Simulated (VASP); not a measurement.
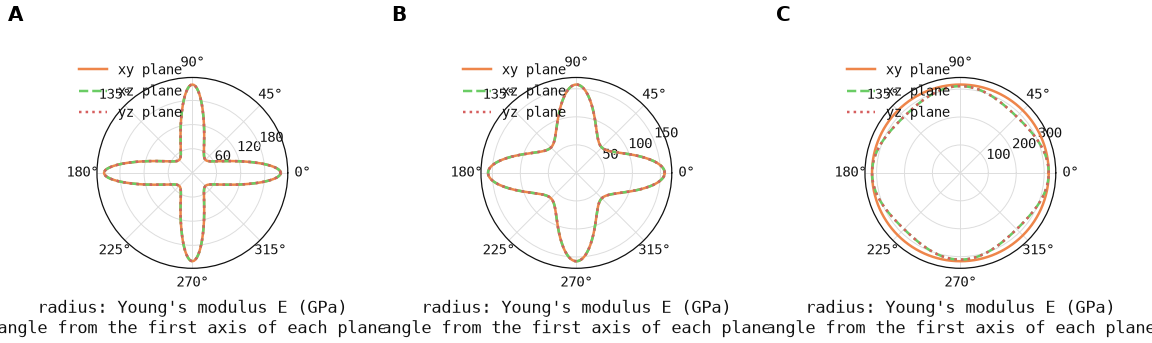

Each panel shows the Young's modulus as a function of direction in the xy, xz and yz planes for one of these solids: AlN, P6_3mc (No. 186), 10.5 Å³/atom; SnS, Fm-3m (No. 225), 23.5 Å³/atom; YS, Fm-3m (No. 225), 20.3 Å³/atom.

How it was computed, with VASP 6.6.1: plane-wave DFT, no spin polarisation; elastic constants in Voigt order on the axes of the given cell. Level: PBEsol.

**Match the panels to the solids.**

A is YS (E along x, y, z: 220, 220, 220 GPa); B is SnS (E along x, y, z: 158, 158, 158 GPa); C is AlN (E along x, y, z: 316, 316, 311 GPa).

Timing: 3 timed runs behind this (inputs of 2 to 4 atoms) took 8.2 to 51 min of wall time each, on 1 to 2 MPI ranks of various AMD EPYC and Intel Xeon processors. The hosts were shared with other jobs.
